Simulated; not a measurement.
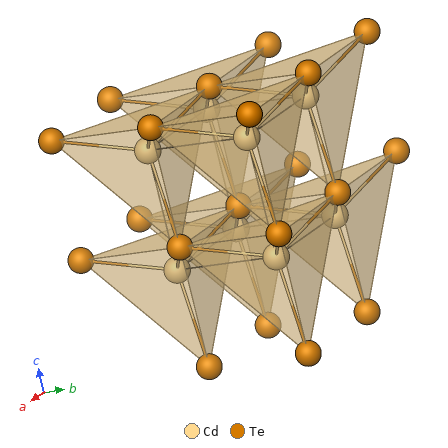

System: interstitial (added Cu) in CdTe. The picture shows the cell.

Starting cell:
```
CELL_PARAMETERS angstrom
0.00000 3.30960 3.30960
3.30960 0.00000 3.30960
3.30960 3.30960 0.00000
ATOMIC_POSITIONS crystal
Cd 0.00000 0.00000 0.00000
Te 0.25000 0.25000 0.25000
```

Calculation: charge states of a point defect in a periodic supercell, each relaxed, energies over the elements' standard states with the Fermi level at the host's valence band top, point-charge and potential alignment terms added, no band filling term, levels over that top; plane waves with PAW datasets; energies extrapolated to zero smearing. Level: PBE, allowed.

| setting | value |
| --- | --- |
| host atoms in supercell | 32 |
| wave cutoff | 420 eV |
| k mesh | 2×2×2 |
| occupations | Gaussian |
| smearing width | 0.01 eV |
| k shift | (0.5, 0.5, 0.5) (mesh steps) |
| start displacement | 0.06 Å |
| defect kind | interstitial |
| removed element | none |
| added element | Cu |
| defect place | (0.5, 0.5, 0.5) (fraction of the host cell vector) |
| host gap | 0.584 eV |
| static dielectric xx yy zz | (12.6, 12.6, 12.6) |

Predict the formation energy of each charge state against the Fermi level.

Of the charges run, +1 is the lowest at every Fermi level in the gap, so no transition level between them lies inside it. Of the charges run, the lowest is +1 at the valence band top, +1 at mid-gap and +1 at the conduction band bottom, 0.58 eV higher. With the Fermi level at mid-gap the formation energy is 0.9 eV against the elements' standard states.

```csv
charge,formation energy with the Fermi level at the valence band top (eV)
+1,0.56
0,2.04
```

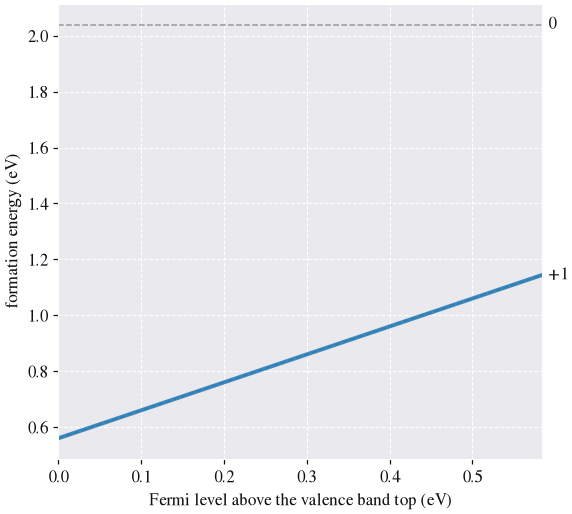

The thick line follows the lowest charge state; the axis spans the host's computed gap.

Caveats: charged cell in a neutralising background; coarse k mesh; fractional moment from partly filled bands; narrow smearing for a metal; potential alignment in doubt; random start near the defect, other minima possible; small supercell; starting moments lost.

Wall-clock times: PBE single point (32 atoms), 12 s on 4 threads of Intel Xeon 6975P-C (Granite Rapids); PBE relaxation (2 runs, 33 atoms), 15 to 21 min each on 4 threads of Arm Neoverse V1. Launch command: `dft run input.yaml --threads 4 --pin off --max-ram 10240MiB --backend cpu --events-out ev --progress --plain --runs-dir out`. The times give a sense of scale, and aren't a controlled comparison. The machines were shared, so the times are rough. The program was a development build.
